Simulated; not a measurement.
A series of calculations on Y2BiO2

Part 1: Relaxation

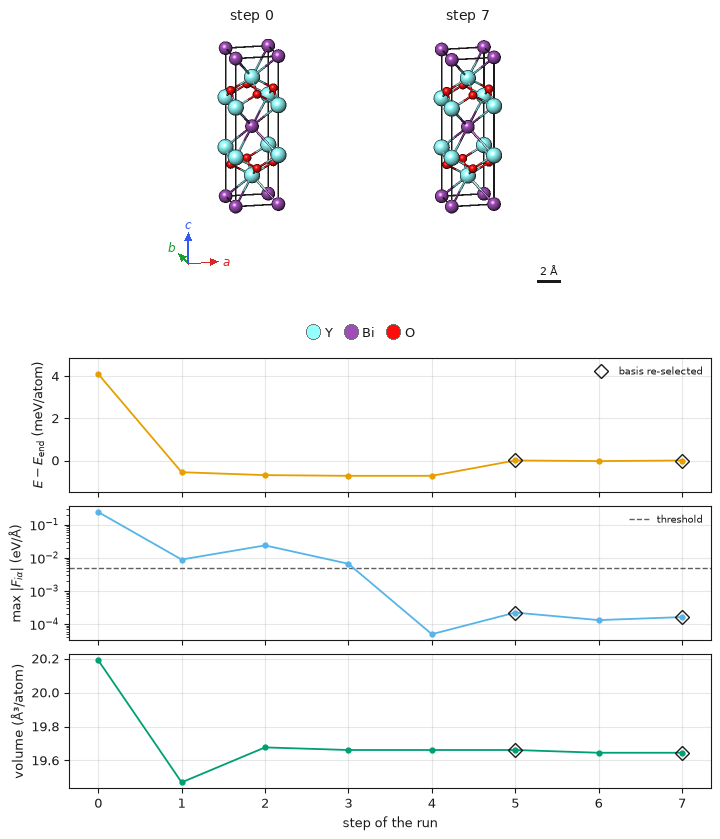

First and last geometry of a relaxation of crystalline Y$_{2}$BiO$_{2}$ (set up in I4/mmm), with the history of the run. Style: ball-and-stick. Shown: the conventional cell (2 times the calculation's cell), slightly off an axis. Lengths and directions refer to the drawn axes.

Level of theory: DFT PBEsol, scalar-relativistic, plane waves, PAW. (plane-wave cutoff 420 eV; k-point mesh 14 × 14 × 14; occupations gaussian; smearing width 0.1 eV; no spin polarisation; cell and atoms relaxed; force threshold 0.005 eV/Å; at most 80 steps)

Q: Read the history and describe the run.

A: It converged. Over 5 accepted moves (7 points after the start) the energy falls by 4.1 meV per atom. The largest force component goes from 0.24 to 0.00016 eV/Å. Pressure: −2.52 GPa at the start and 0.00 GPa at the end. At 2 points the geometry stayed and the basis and grid were re-selected for the new cell (energy shift of 0.7 meV per atom at most each time). The largest moves relative to the cell, 0.006 Å, are those of Y atoms. O and Bi stay in place. Cell: a = b 3.871 → 3.836 Å (−0.9 %), c 13.473 → 13.354 Å (−0.9 %). Volume −2.7 %. Some distances before and after: Bi–Y 3.556 → 3.520 Å, Y–Y 3.511 → 3.486 Å, O–Y 2.226 → 2.209 Å. The space group stays I4/mmm (No. 139). The run took of the order of 4 core-minutes on a shared host.

```json
{"step": "0", "E − E(0), meV/atom": "0.00", "largest force component, eV/Å": "0.2410", "pressure, GPa": "-2.52", "volume, Å³/atom": "20.191", "note": ""}
{"step": "1", "E − E(0), meV/atom": "-4.66", "largest force component, eV/Å": "0.0089", "pressure, GPa": "0.81", "volume, Å³/atom": "19.471", "note": ""}
{"step": "2", "E − E(0), meV/atom": "-4.79", "largest force component, eV/Å": "0.0238", "pressure, GPa": "-0.01", "volume, Å³/atom": "19.677", "note": ""}
{"step": "3", "E − E(0), meV/atom": "-4.83", "largest force component, eV/Å": "0.0066", "pressure, GPa": "-0.02", "volume, Å³/atom": "19.662", "note": ""}
{"step": "4", "E − E(0), meV/atom": "-4.83", "largest force component, eV/Å": "0.0001", "pressure, GPa": "0.00", "volume, Å³/atom": "19.662", "note": ""}
{"step": "5", "E − E(0), meV/atom": "-4.10", "largest force component, eV/Å": "0.0002", "pressure, GPa": "-0.06", "volume, Å³/atom": "19.662", "note": "same geometry, new basis"}
{"step": "6", "E − E(0), meV/atom": "-4.13", "largest force component, eV/Å": "0.0001", "pressure, GPa": "0.00", "volume, Å³/atom": "19.645", "note": ""}
{"step": "7", "E − E(0), meV/atom": "-4.10", "largest force component, eV/Å": "0.0002", "pressure, GPa": "0.00", "volume, Å³/atom": "19.645", "note": "same geometry, new basis"}
```

Part 2: Relaxation

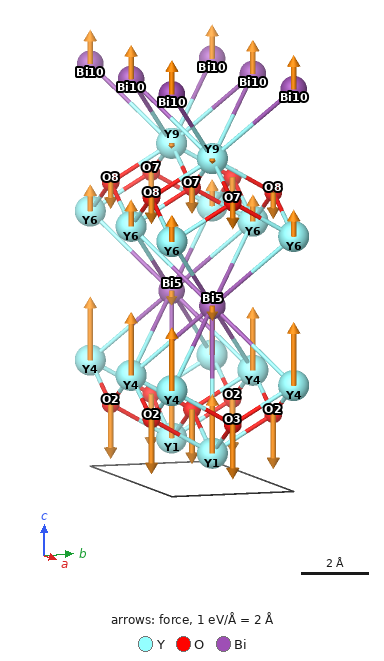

Starting geometry of a slab of composition Y2BiO2 (cut from the I4/mmm phase) with the computed forces as orange arrows. Style: ball-and-stick. Shown: the 2 × 1 repeat of the cell, outlined in the plane, without the vacuum, slightly off an axis.

Case: (0 0 1) slab, atoms relaxed. The slab is the (0 0 1) face of Y2BiO2.

All numbers below come from DFT PBEsol, scalar-relativistic, plane waves, PAW. Settings: plane-wave cutoff 420 eV; k-point mesh 9 × 9 × 1; occupations gaussian; smearing width 0.1 eV; no spin polarisation; dipole correction; atoms relaxed in a fixed cell; force threshold 0.02 eV/Å; at most 60 steps.

Q: Is this structure relaxed? If not, where do the atoms go?

A: It isn't relaxed: the largest force vector, on Y4, is 0.96 eV/Å. The final displacements follow the starting forces only in part (cosine between the two patterns 0.69). Over 4 geometry steps the energy falls by 0.173 eV per cell of the calculation. Largest force component: 0.96 eV/Å at the start, 0.012 eV/Å at the end. The atom that moves furthest relative to the layer's centre is Y1 (0.12 Å along the normal (+c)). By element the largest moves are Y 0.12 Å, Bi 0.11 Å, O 0.08 Å. The cell stays as it was. Near-neighbour distances that change, for instance: Y1–Bi5 4.434 → 4.258 Å, Y9–Bi10 3.520 → 3.628 Å, Y4–Bi5 3.520 → 3.416 Å, Y1–O2 2.209 → 2.150 Å. Among the angles between lasting bonds that change: O2–Y1–O2 120.5° → 126.3°, Y1–O2–Y1 120.5° → 126.3°, Y4–O2–Y4 120.5° → 115.6°. The run took roughly 2.5 core-minutes on a shared host.

Part 3: A change

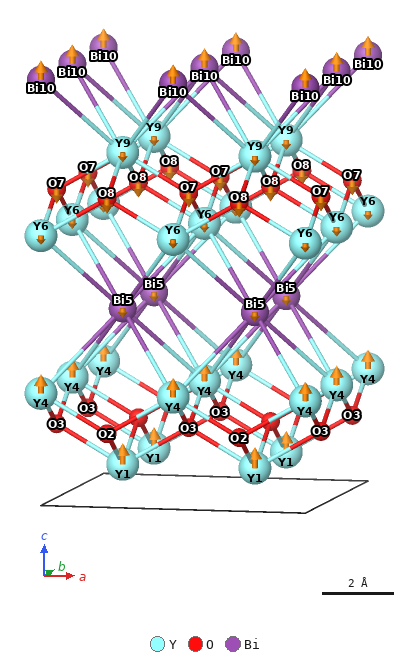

A (0 0 1) slab of Y₂BiO₂ as cut from the relaxed bulk. The orange arrows show how the atoms are displaced, magnified 5 times. The picture is a ball-and-stick view of the 2 × 2 repeat of the cell, outlined in the plane, without the vacuum, seen slightly off an axis.

These are results of an electronic-structure code, DFT PBEsol, scalar-relativistic, plane waves, PAW, not measurements. Settings: plane-wave cutoff 420 eV; occupations gaussian; smearing width 0.1 eV; no spin polarisation. The k-mesh is chosen for each cell (9×9×5, 9×9×1).

What was done to the structure, and with what result?

The atoms of the slab are relaxed at the bulk's in-plane cell. The surface energy (mean of the two faces) falls from 1.45 to 1.35 J/m². The top spacing, between the Bi and Y planes, goes from 2.24 to 2.41 Å (+7.4 %), the bottom one (Y to O2) from 1.10 to 0.97 Å (−11.3 %). The cell doesn't change. The atom that moves furthest relative to the layer's centre is Y1 (0.12 Å along the normal (+c)). Largest moves by element: Y 0.12 Å, Bi 0.11 Å, O 0.08 Å. Some distances before and after: Bi–Y 4.434 → 4.258 Å, Bi–Y 3.520 → 3.416 to 3.628 Å, O–Y 2.209 → 2.150 to 2.267 Å.
